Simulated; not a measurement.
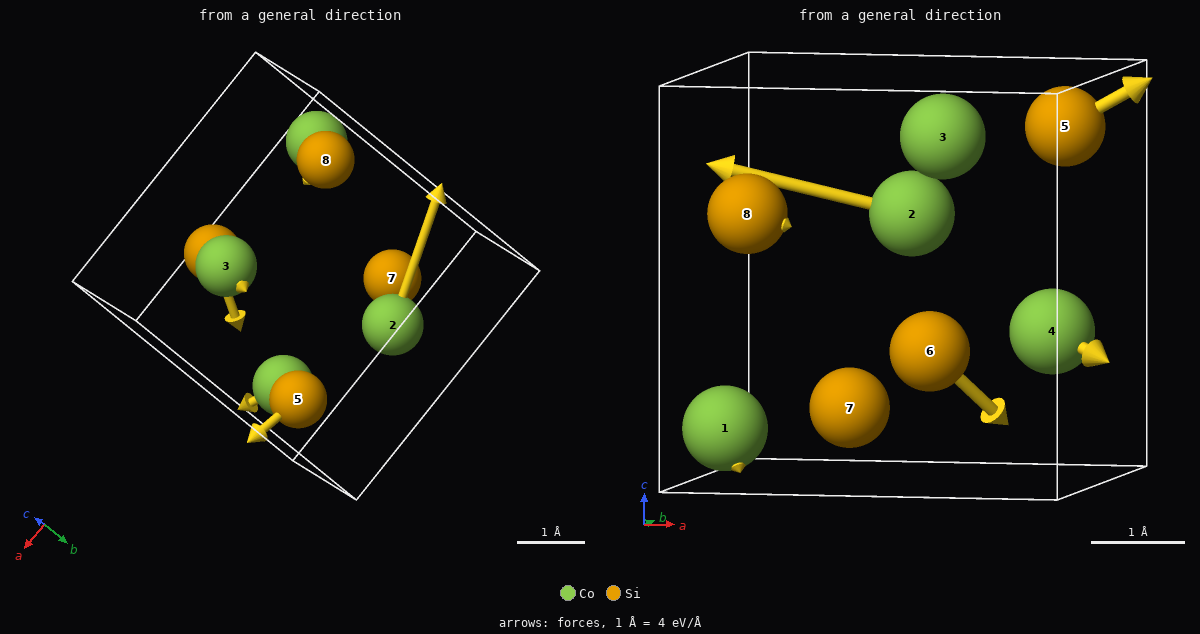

Shown here is a spheres-only view of the crystal, taken from two general directions. The box is the simulation cell; atoms on or close to its faces, edges and corners are drawn wherever they repeat. The arrows are the computed forces on the atoms.

System: CoSi. Level of theory and settings: DFT PBE, scalar-relativistic, plane waves, PAW, a kinetic-energy cutoff of 420 eV, 8×8×8 k-mesh, Gaussian smearing of 0.15 eV, no spin polarisation (a spin-restricted run, not always the ground state).

> Is the structure at rest?

No. The atoms still feel forces of up to about 7.5 eV/Å, far above a usual threshold of 0.01 to 0.03 eV/Å.

> Where does the largest force act?

Co2, about 7.5 eV/Å.

It goes back to a structure as deposited in the Crystallography Open Database. The cell was then strained or its atoms displaced on purpose. It went into a calculation with the program.

Cost: the PBE single point behind this (8 atoms in its input) needed 44 s of wall time on 2 threads of Intel Xeon Platinum 8375C (Ice Lake), with a peak memory of 1 GiB. The host was shared, and the program was a development build.
